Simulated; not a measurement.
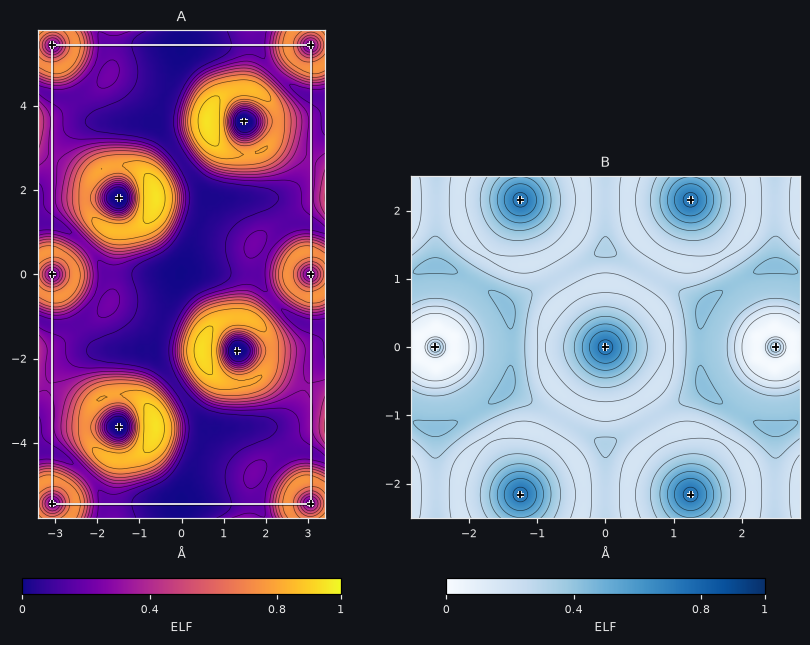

The ELF of 2 systems, each on a plane through atoms (crosses mark nuclei in the plane).

All numbers below come from DFT PBEsol, scalar-relativistic, plane waves, PAW.

System 1: Ni3Ge, the (111) plane of the conventional cell. Space group Pm-3m; a cell that goes back to a database of computed crystals (as listed there, or changed since), not necessarily the ambient phase; computed without spin polarisation.

```
Ni Ge
1.0
     3.52491    0.00000    0.00000
     0.00000    3.52491    0.00000
     0.00000    0.00000    3.52491
Ni Ge
3 1
Cartesian
  1.7625 0.0000 1.7625
  0.0000 1.7625 1.7625
  1.7625 1.7625 0.0000
  0.0000 0.0000 0.0000
```

System 2: MoS2, the (110) plane of the conventional cell. Space group P3m1; a structure from a database of computed crystals, not necessarily the ambient phase; changed on purpose from its base cell (atom 5 (S) moved -0.150 A along Cartesian [0 0 1]); not relaxed (largest force 1.6 eV/Å); computed without spin polarisation.

```
Mo S
1.0
     3.14118    5.44069    0.00000
    -6.28237    0.00000    0.00000
     0.00000    0.00000    6.12471
Mo S
4 8
Direct
  0.00000 0.50000 0.50000
  0.00000 0.00000 0.50000
  0.50000 0.50000 0.50000
  0.50000 0.00000 0.50000
  0.33333 0.66667 0.21657
  0.33333 0.16667 0.24106
  0.83333 0.66667 0.24106
  0.83333 0.16667 0.24106
  0.16667 0.33333 0.75894
  0.16667 0.83333 0.75894
  0.66667 0.33333 0.75894
  0.66667 0.83333 0.75894
```

### Which map belongs to which system?

Panel A is system 2, MoS2: the plane holds Mo and S. Mo–S (2.41 Å): the ELF peaks at about 0.85 in the valence shell of S, 0.8 Å from its nucleus, and is about 0.40 at the midpoint. Panel B is system 1, Ni3Ge: the plane holds Ni and Ge. Ni–Ni (2.49 Å): the ELF is about 0.25 at the midpoint: no localised pair shows between them.

Wall times: PBEsol cell relaxation (4 atoms), 59 s on one thread of Arm Neoverse N1; PBEsol single point (12 atoms), 3.8 min on one thread of Arm Neoverse V1. Launch command: `dft run input.yaml --threads 1 --pin off --max-ram 2560MiB --backend cpu --events-out ev --progress --plain --runs-dir out`. This isn't a like-for-like benchmark. The hosts were shared, so the times are rough. The program was a development build.
